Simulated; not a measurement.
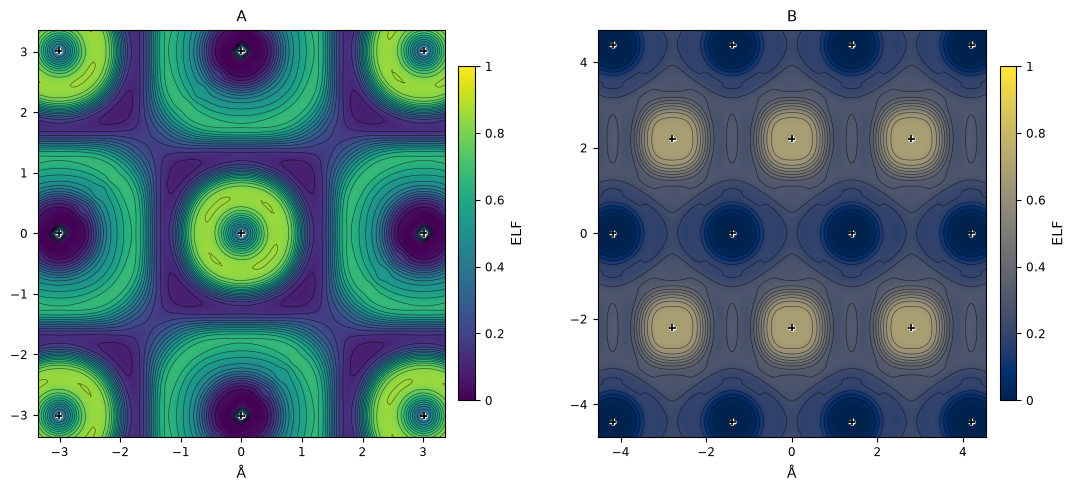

The ELF of 2 systems, each on a plane through atoms (crosses mark nuclei in the plane).

These are results of DFT LDA, scalar-relativistic, plane waves, PAW, not measurements.

System 1: YTe, the (100) plane of the conventional cell. Space group Fm-3m; computed without spin polarisation.

```yaml
crystal:
  lattice:
    - [6.02783, 0.00000, 0.00000]
    - [0.00000, 6.02783, 0.00000]
    - [0.00000, 0.00000, 6.02783]
  atoms:
    - { symbol: Y, position: [0.00000, 0.00000, 0.00000] }
    - { symbol: Y, position: [0.50000, 0.50000, 0.00000] }
    - { symbol: Y, position: [0.50000, 0.00000, 0.50000] }
    - { symbol: Y, position: [0.00000, 0.50000, 0.50000] }
    - { symbol: Te, position: [0.50000, 0.00000, 0.00000] }
    - { symbol: Te, position: [0.00000, 0.50000, 0.00000] }
    - { symbol: Te, position: [0.00000, 0.00000, 0.50000] }
    - { symbol: Te, position: [0.50000, 0.50000, 0.50000] }
```

System 2: ZnPt, the (101̄) plane of the conventional cell. Space group P4/mmm; changed on purpose from its base cell (volume × 0.98, shape and atoms relaxed); computed pressure about 5 GPa in this cell.

```
CELL_PARAMETERS angstrom
2.79436 0.00000 0.00000
0.00000 2.79436 0.00000
0.00000 0.00000 3.41265
ATOMIC_POSITIONS crystal
Zn 0.50000 0.50000 0.50000
Pt 0.00000 0.00000 0.00000
```

Which map belongs to which system?

Panel A is system 1, YTe: the plane holds Y and Te. Y–Te (3.01 Å): the ELF peaks at about 0.65 in the valence shell of Te, 1.2 Å from its nucleus, and drops to about 0.15 between the two atoms. Panel B is system 2, ZnPt: the plane holds Zn and Pt. Zn–Pt (2.61 Å): the ELF is about 0.30 at the midpoint (no localised pair shows between them).

Wall times with 2 atoms in the input: LDA cell relaxation, 17 s on one thread of Arm Neoverse V2; LDA fixed-volume relaxation, 37 s on one thread of Arm Neoverse V1. Launch command: `dft run input.yaml --threads 1 --pin off --max-ram 3072MiB --backend cpu --events-out ev --progress --plain --runs-dir out`. This isn't a like-for-like benchmark. The hosts were shared, and the program was a development build.
